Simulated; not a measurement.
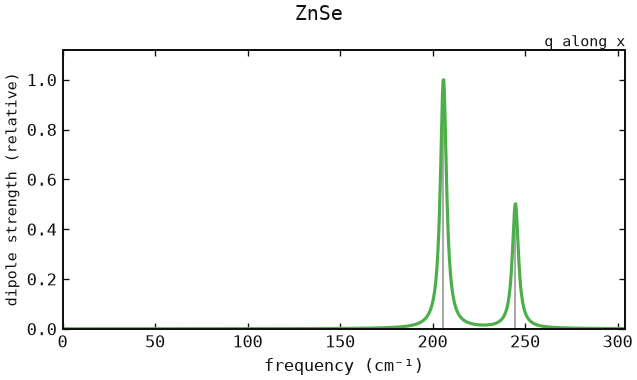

Caption: Polar optical modes, transverse and longitudinal, approaching the zone centre along x for ZnSe, space group F-43m (No. 216). Lines are broadened by Lorentzians of 4 cm⁻¹ full width; the spectrum is scaled to its strongest line.

The transverse (TO, twofold) lines lie at 205.9 and the longitudinal (LO) ones at 244.8 cm⁻¹, the same along x, y and z by the cubic symmetry.

Calculation: optical phonons of an insulator on the approach to the zone centre along x, y and z with the field of polar modes, imaginary frequencies are negative; plane waves with PAW datasets. Level: PBE, no spin polarisation.

- wave cutoff: 420 eV
- k mesh: 8×8×8
- occupations: fixed
- pressure: 2 GPa

Structure:
```
CELL_PARAMETERS angstrom
0.00000 2.83531 2.83531
2.83531 0.00000 2.83531
2.83531 2.83531 0.00000
ATOMIC_POSITIONS crystal
Zn 0.00000 0.00000 0.00000
Se 0.75000 0.75000 0.75000
```

Note: response not fully shown to be converged on the k mesh.

Cost: a run of the PBE phonon calculation behind this took 69 s (wall time) on one thread of Arm Neoverse V2, with a peak memory of 0.74 GiB. The command was `dft run input.yaml --threads 1 --pin off --max-ram 3072MiB --backend cpu --events-out ev --progress --plain --runs-dir out`. The host was shared, and the program was a development build.
